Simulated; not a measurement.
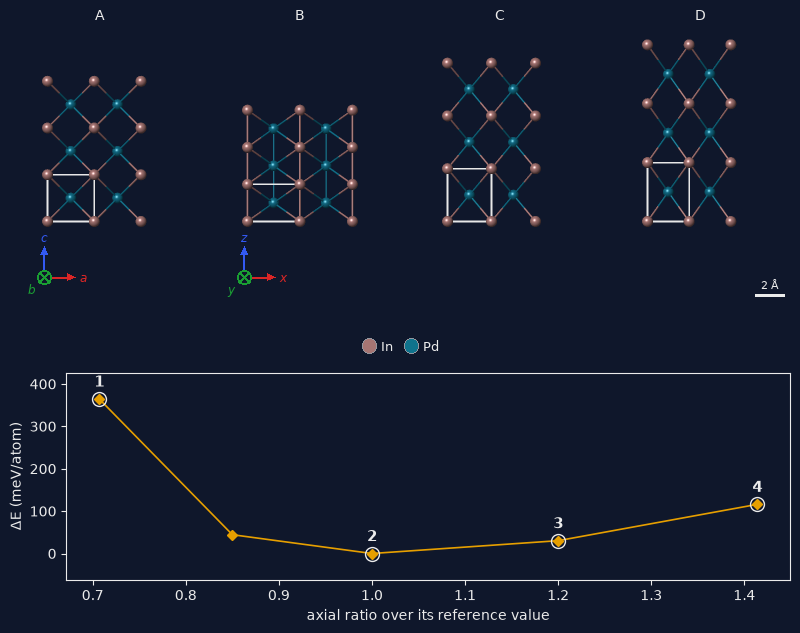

A scan of crystalline InPd (Pm-3m): the ratio of the cell's length along z to its lengths across, counted as 1 for the reference, is changed at fixed volume (a tetragonal or Bain path), with the atoms kept at their fractional coordinates. x, y and z are the Cartesian axes of the input. The frames are shuffled; the numbered points of the plot belong to them. Style: ball-and-stick. Shown: the cell of the calculation, repeated 2 × 2 × 3 with one cell outlined, along the b axis.

These are results of DFT PBE, scalar-relativistic, plane waves, PAW, not measurements. Set-up: plane-wave cutoff 420 eV; k-point mesh 16 × 16 × 16; occupations gaussian; smearing width 0.15 eV; no spin polarisation. Energies (free energies at the smearing named) are counted from the cell as listed in its source, which wasn't relaxed.

**Which frame belongs to which numbered point?**

Point 1 is frame B (the relative ratio 0.707, 365 meV/atom); 2 is frame A (the relative ratio 1.00, 0 meV/atom); 3 is frame C (the relative ratio 1.20, 30 meV/atom); 4 is frame D (the relative ratio 1.414, 116 meV/atom). The lowest computed point lies at the relative ratio 1.00 (0 meV/atom). The unrelaxed reference is under a pressure of 3.7 GPa. The distortion takes the space group from Pm-3m to P4/mmm. At the relative ratio 1.414 the cell of the drawing goes a 3.272 → 2.915 Å, b 3.272 → 2.915 Å, c 3.272 → 4.122 Å.

Run times: 5 of the runs behind this (PBE single point; inputs of 2 atoms) took 2.2 to 6.4 s of wall time each (median 5.2 s), on one thread (processor not recorded). The program was a development build.
